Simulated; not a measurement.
A structure file:

```xyz
12
Lattice="5.5170 0.0000 0.0000 0.0000 5.5170 0.0000 0.0000 0.0000 5.5170" Properties=species:S:1:pos:R:3 pbc="T T T"
Pr    0.0000    0.0000    0.0000
H     4.1378    4.1378    1.3793
H     1.3793    4.1378    1.3793
Pr    0.0000    2.7585    2.7585
H     4.1378    1.3793    4.1378
H     1.3793    1.3793    4.1378
Pr    2.7585    0.0000    2.7585
H     1.3793    4.1378    4.1378
H     4.1378    4.1378    4.1378
Pr    2.7585    2.7585    0.0000
H     1.3793    1.3793    1.3793
H     4.1378    1.3793    1.3793
```

Question: Work out the structure from the coordinates.

Answer: Chemical formula PrH₂. Its lattice is face-centred cubic, its space group Fm-3m (No. 225). The structure is of the kind named fluorite (CaF₂ type). Cell content 4 Pr, 8 H; Z = 4. Each Pr has eight H in a cubic arrangement at 2.39 Å. Around each H lie four Pr in a tetrahedral arrangement at 2.39 Å. The bonds build a three-dimensional framework.

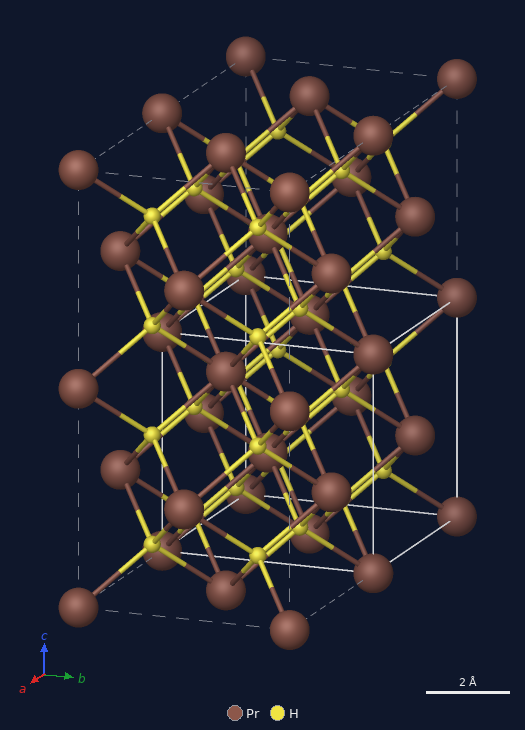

Ball-and-stick drawing of the structure, looking slightly off an axis. The picture spans 2×1×2 cells, one conventional unit cell being drawn with solid lines. Colours: praseodymium brown, hydrogen yellow.

Starting structure: a structure as deposited in the Crystallography Open Database. Earlier steps of the study may have refined or changed the cell and positions. It was run through an electronic-structure code as a DFT input.

Run time: the run behind this (6 atoms in its input) took 19 s of wall time on 2 threads (processor not recorded). The program was a development build.
